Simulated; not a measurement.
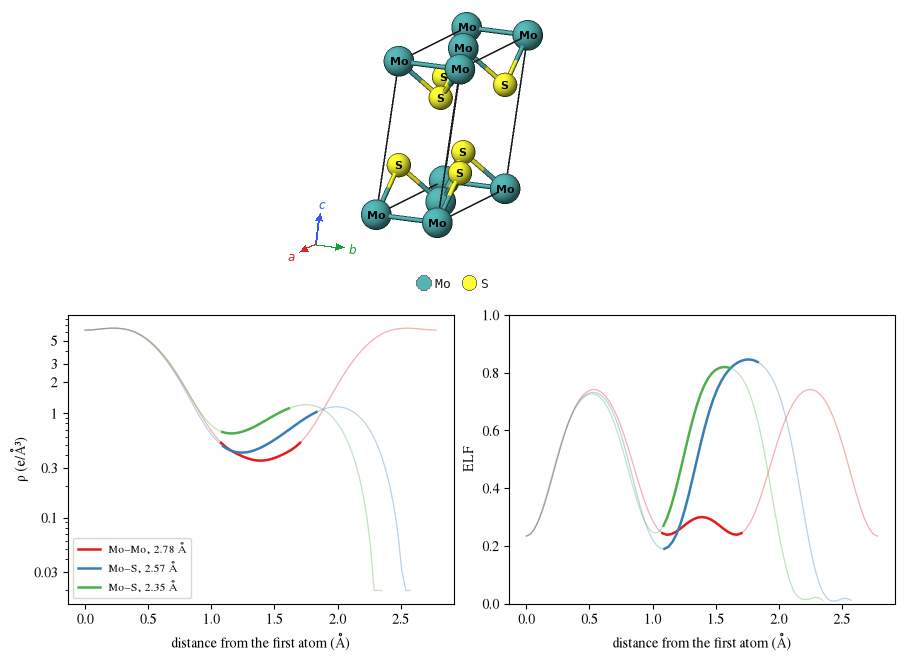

MoS2. Valence electron density and electron localisation function along straight lines between neighbouring atoms. Thin, pale parts lie inside the atomic spheres. The structure is drawn too.

Space group C2/m; changed on purpose from its base cell (strain -0.1125 x Voigt [1, -1, 0, 0, 0, 0], atoms carried along); not relaxed (largest force 1.2 eV/Å); computed pressure about 7 GPa in this cell; computed without spin polarisation.

Computed with an electronic-structure code, DFT PBE+D3(BJ), scalar-relativistic, plane waves, PAW.

In a PAW calculation such maps are meaningful between the atoms, not at the nuclei.

The calculation's input:

```
crystal:
  lattice:
    - [1.390471861, 1.006313352, 5.9589013495]
    - [-1.390471861, 1.006313352, 5.9589013495]
    - [0.0, -2.0126267039, 5.9589013495]
  atoms:
    - { symbol: Mo, position: [0.0, 0.0, 0.0] }
    - { symbol: S, position: [0.7563304588, 0.7563304588, 0.7563304588] }
    - { symbol: S, position: [0.2436695412, 0.2436695412, 0.2436695412] }
basis:
  ecutwfc: 420
kpoints:
  mp_grid: { grid: [18, 18, 18] }
hamiltonian:
  xc: pbe
  dispersion: d3bj
scf:
  occupations: { method: gaussian, width: 0.15 }
output:
  forces: true
  stress: true
  eigenvalues: true
  write_density: true
  write_potential: true
  elf: true
  volumetric_format: npy
```

Command:

```sh
dft run input.yaml --threads 1 --pin off --max-ram 2560MiB --backend cpu --events-out ev --progress --plain --runs-dir out
```

Below, planes, directions and counts refer to the conventional cell (a = 6.04 Å, b = 2.78 Å, c = 6.29 Å, α = 90.00°, β = 108.66°, γ = 90.00°).

What can be read from the curves?

Answer. Mo–Mo (2.78 Å): ρ at the midpoint is about 0.35 e/Å³; the ELF is about 0.30 at the midpoint.
Mo–S (2.57 Å): ρ at the midpoint is about 0.43 e/Å³; the ELF peaks at about 0.85 in the valence shell of S, 0.8 Å from its nucleus, and is about 0.40 at the midpoint.
Mo–S (2.35 Å): ρ is about 0.64 e/Å³ halfway; the ELF peaks at about 0.80 in the valence shell of S, 0.8 Å from its nucleus, and is about 0.40 at the midpoint.

Cost: the PBE+D3(BJ) single point behind this (3 atoms in its input) needed 32 s of wall time on one thread of AMD EPYC 9R45 (Zen 5), with a peak memory of 1.3 GiB. The host was shared with other jobs. The program was a development build.
